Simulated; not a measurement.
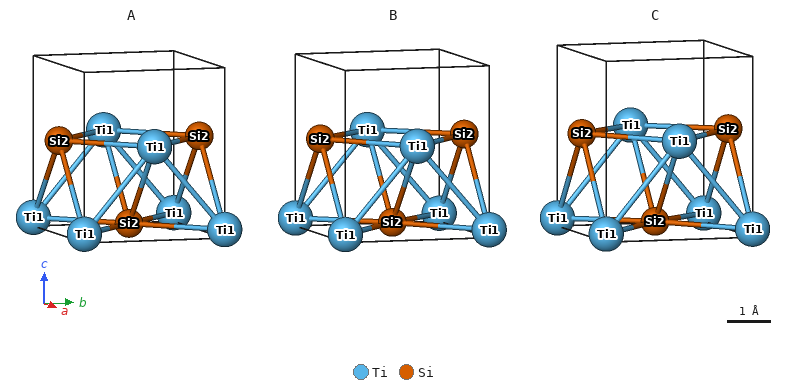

3 geometries from one relaxation of a crystal of TiSi (set up in Amm2), in shuffled order. Style: ball-and-stick. Shown: the conventional cell (2 times the calculation's cell), slightly off an axis. Lengths and directions refer to the drawn axes.

Case: relaxed kmesh: [2, 2, 2] Gamma-centred.

Method: DFT PBEsol, scalar-relativistic, plane waves, PAW. Set-up: plane-wave cutoff 420 eV; k-point mesh 2 × 2 × 2; occupations gaussian; smearing width 0.1 eV; no spin polarisation; cell and atoms relaxed; force threshold 0.01 eV/Å; at most 60 steps.

### Order the frames from highest to lowest energy.

C, B, A. They are steps 0, 1, 6, at +94.9 meV per atom, +10.2 meV per atom relative to the last. The largest moves relative to the cell, 0.024 Å, are those of Ti1 and Si2. Si2 goes along −c. By element the largest moves are Si 0.024 Å, Ti 0.024 Å. The volume changes by −5.6 %, with a 3.799 → 3.969 Å (+4.5 %), b 3.613 → 3.464 Å (−4.1 %), c 4.279 → 4.034 Å (−5.7 %). Some distances before and after: Ti1–Ti1 2.800 → 2.659 Å, Ti1–Si2 2.899 → 2.830 Å, Ti1–Si2 (another image) 2.622 → 2.634 Å, Ti1–Si2 (another image) 2.823 → 2.829 Å. The space group (tolerance 0.01 Å) goes from Amm2 (No. 38) to Cmmm (No. 65). Over 5 accepted moves (6 points after the start) the energy falls by 94.9 meV per atom. Largest force component: 0.058 eV/Å at the start, 0.00055 eV/Å at the end. Pressure: −7.08 GPa at the start and 0.00 GPa at the end. The SCF was repeated once at an unchanged geometry on a basis and grid sized afresh for the cell, which shifted the energy by 0.1 meV per atom at most. Cost: 3.3 s on 1 thread of Arm Neoverse V1 (shared host), peak memory 0.27 GiB.

Limits of the set-up: the k-point mesh may be coarse for a cell with partly filled bands.
